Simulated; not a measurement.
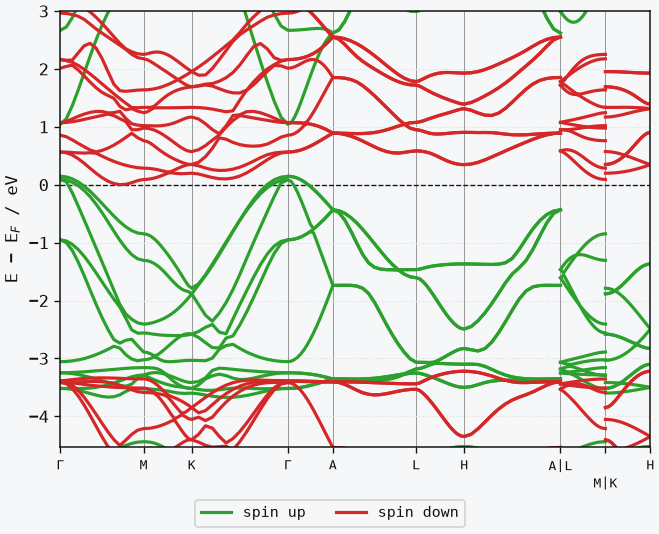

Band structure. Energies are counted from the Fermi level.

Q: Which Bravais lattice do the labels of the path belong to?

A: A hexagonal (primitive) lattice: the path Γ–M–K–Γ–A–L–H–A|L–M|K–H runs through the special points of its Brillouin zone.

System: wurtzite MnS, space group P6_3mc (No. 186), 4 atoms in the cell; a = 3.954 Å, c = 6.343 Å (hexagonal axes).

Level of theory: PBE, PseudoDojo standard (PBE files), collinear spin, ferromagnetic start, no spin-orbit coupling, 8×8×4 k mesh, 1306 eV cutoff, Fermi-Dirac smearing of 0.05 eV.

Q: Metal, semiconductor or insulator?

A: A metal: bands cross the Fermi level along this path.

Q: Which levels at L lie nearest to the Fermi level?

A: At L the nearest levels lie 1.47 eV below and 0.58 eV above the Fermi level.

The run ends ferromagnetic, with 9.93 μB a cell. The magnetic state is the one that this start led to; another may lie lower. Semilocal functionals can close the gap of such a compound with an open d shell, so a metal here doesn't prove that the real material is one. The cell is at 3 GPa in this functional. The cell is a database's computed one. Bands are joined in order of energy, so crossings between the computed points show as kinks or gaps.

The PBE band structure behind this (4 atoms in its input) took 1.7 min of wall time on 2 threads of Arm Neoverse V1, with a peak memory of 1.8 GiB. Launch command: `dft run input.yaml --threads 2 --pin off --max-ram 5120MiB --backend cpu --events-out ev --progress --plain --runs-dir out`. The host was shared, and the program was a development build.
